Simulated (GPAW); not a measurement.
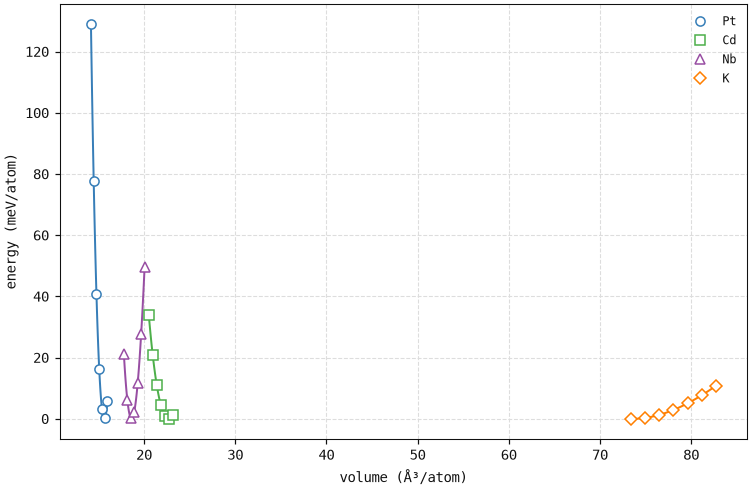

The plot gives the computed energy against volume, with one curve for each element, for Cd, K, Nb and Pt (all in space group Fm-3m (No. 225)).

How it was computed, with GPAW 26.7.0: PAW DFT in plane waves, on a grid or in atomic orbitals, no spin polarisation; energies at scaled volumes of the given cell, shape and fractions fixed, counted from the fit's minimum, third-order Birch-Murnaghan fit. Level: PBE.

| setting | value |
| --- | --- |
| occupations | Fermi–Dirac |
| smearing width | 0.05 eV |
| potentials | GPAW PAW data sets (gpaw data 1.2.1) |
| wave cutoff | 600 eV |

Settings that differ: Pt: k mesh 12×12×12; Cd: k mesh 10×10×10; Nb: k mesh 11×11×11; K: k mesh 7×7×7.

### Order the curves by fitted equilibrium volume, smallest first.

Pt 15.637, Nb 18.630, Cd 22.665, K 73.555 Å³/atom.

### Order the curves by fitted bulk modulus, smallest first.

K 3.8, Cd 44.3, Nb 164.3, Pt 245.4 GPa.

Caveats: the fit and the printed pressures may not fully agree, or the minimum may lie near the end of the range (K); spin-orbit coupling left out, heavy elements (Pt).

Timing: 4 timed runs behind this (PBE equation of state) needed 57 to 86 s of wall time each, on one thread of various Arm Neoverse and Intel Xeon processors. The hosts were shared with other jobs.
